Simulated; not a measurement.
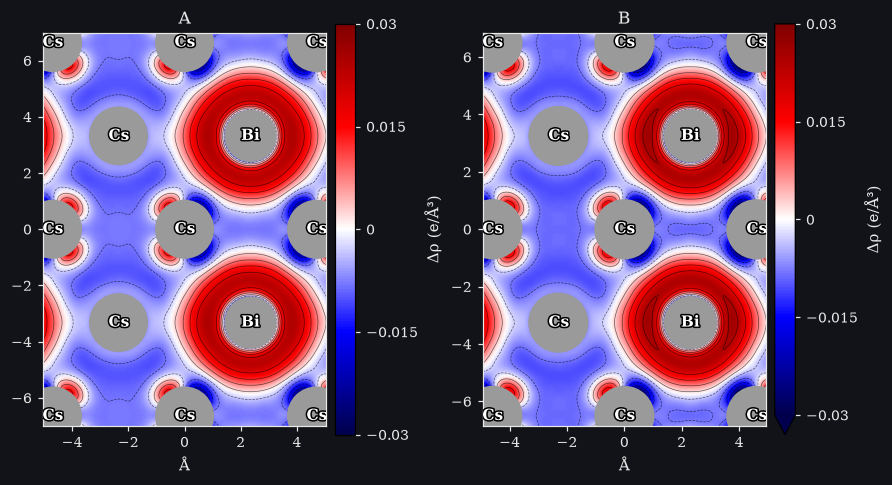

Cs3Bi: deformation density on the (110) plane of the conventional cell at two volumes, with the same fractional coordinates and one colour scale. Grey discs cover the cores. Panel B has 94 % of the volume of panel A.

Space group Fm-3m. The cell comes from a database of computed structures, not from a measurement.

The calculation used DFT PBE, scalar-relativistic, plane waves, PAW.

What changes between the database cell and the scaled one?

Answer. The pressure is 0.3 GPa in A and 1.0 GPa in B. Bader charges in A: Cs +0.56 to +0.62 and Bi −1.75 e; in B: Cs +0.55 to +0.62 and Bi −1.72 e. The rearranged charge is 0.22 e an atom in A and 0.22 e in B.

Run times: 21 s (base cell) and 21 s (scaled cell), on 1 thread of Arm Neoverse V2, on a shared host.
